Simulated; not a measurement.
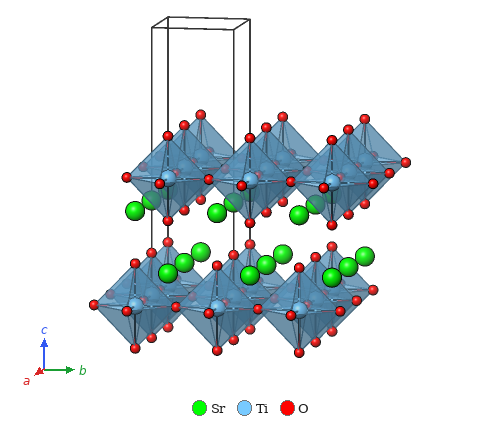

Polyhedra are drawn about Ti (bonds: O–Ti below 2.3 Å); other atoms are plain spheres.

Sr2TiO4 (space group I4/mmm, No. 139). Coordinates: the geometry relaxed with DFT PBE, scalar-relativistic, plane waves, PAW.

Sharing among the drawn polyhedra:

```tsv
site	polyhedron	corner-sharing neighbours	edge-sharing	face-sharing	bond (Å)
Ti	TiO6 octahedron	4	0	0	1.96–2.00
```

They form layers of corner-sharing octahedra parallel to (001). Their corner atoms also have Sr as close neighbours (those links are not drawn).

Time and hardware: the PBE cell relaxation behind this (7 atoms in its input) took 3.5 min of wall time on one thread (processor not recorded). The program was a development build.
